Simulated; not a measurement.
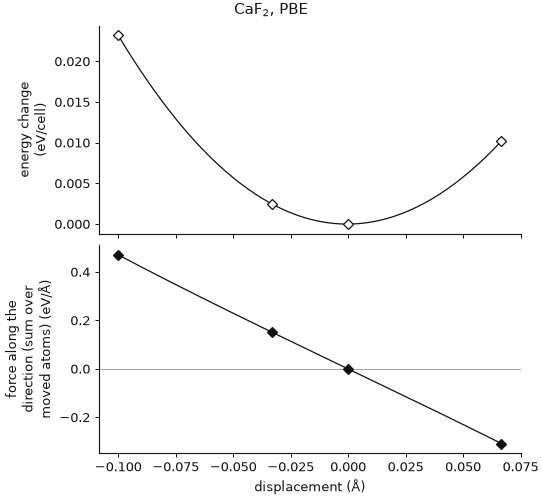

Plotted: energy change and force along the direction (sum over moved atoms) against displacement for CaF₂, space group P4/mmm (No. 123).

Cell as given: a = 6.039 Å, b = 6.099 Å, c = 6.099 Å, α = 75.81°, β = 60.32°, γ = 60.32°; 12 atoms.

Method: one atom of a crystal moved along a line, all else fixed, by plane-wave density functional theory with PAW datasets, free energies less that of the undisturbed cell; scalar-relativistic. Level: PBE, no spin polarisation.

- wave cutoff: 420 eV
- k mesh: 6×6×6
- occupations: Gaussian
- smearing width: 0.05 eV
- k shift: (0, 0, 0) (mesh steps)
- start: relaxed
- moved atom: 5
- direction: (0, 0.7786, −0.6275) (Cartesian unit vector)

Tabulate the plotted points.

```csv
displacement (Å),energy change (eV/cell),force along the direction (sum over moved atoms) (eV/Å)
-0.1000,0.0232,0.4707
-0.0333,0.0025,0.1522
0.0000,0.0000,0.0000
0.0667,0.0102,-0.3083
```

Time and hardware: 4 of the runs behind this (PBE single point; inputs of 12 atoms) took 42 s to 2 min of wall time each, on one thread of AMD EPYC 7571. The hosts were shared, and the program was a development build.
